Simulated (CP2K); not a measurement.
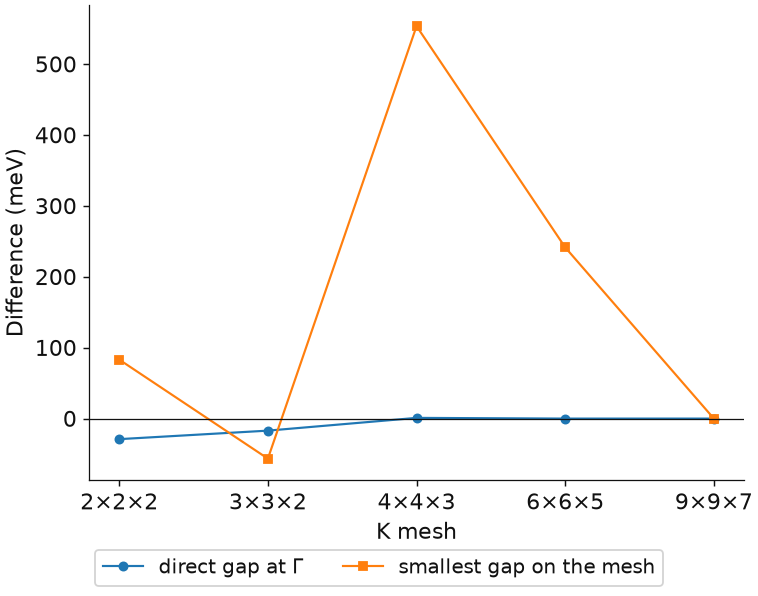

Gaps of Se, space group P3_221 (No. 154), 3 atoms in the cell (a = 4.355 Å, c = 4.949 Å (hexagonal axes)) as the k mesh is raised, all else fixed. The plot shows differences from the last run. Method: LDA, GTH_POTENTIALS Se GTH-PADE-q6; DZVP-MOLOPT-SR-GTH basis, no spin polarisation, no spin-orbit coupling, Fermi-Dirac smearing of 0.05 eV (CP2K 2026.2).

> How well are these gaps converged with the k mesh?

The direct gap at Γ starts −29 meV from the last run and stays within 10 meV of it from 4×4×3 on. The smallest gap on the mesh also hangs on how near the points fall to the band edges: over the last three meshes it lies between 1.120 and 1.674 eV, so it isn't settled to 10 meV.

| k mesh | direct gap at Γ (eV) | smallest gap on the mesh (eV) |
| --- | --- | --- |
| 2×2×2 | 2.288 | 1.203 |
| 3×3×2 | 2.300 | 1.063 |
| 4×4×3 | 2.318 | 1.674 |
| 6×6×5 | 2.317 | 1.361 |
| 9×9×7 | 2.317 | 1.120 |

The basis of atomic orbitals isn't converged, which shifts gaps and empty levels. Spin-orbit coupling is left out, which matters for Se. LDA, GGA and most meta-GGA functionals understate gaps.

Timing: 5 timed runs behind this (LDA single point; inputs of 3 atoms) needed 13 to 23 s of wall time each (median 16 s), on one thread of Intel Xeon Platinum 8259CL (Skylake/Cascade Lake). Launch command: `OMP_NUM_THREADS=1 cp2k.psmp -i se_converge.inp -o se_converge.out`. The hosts were shared with other jobs, which can slow a run.
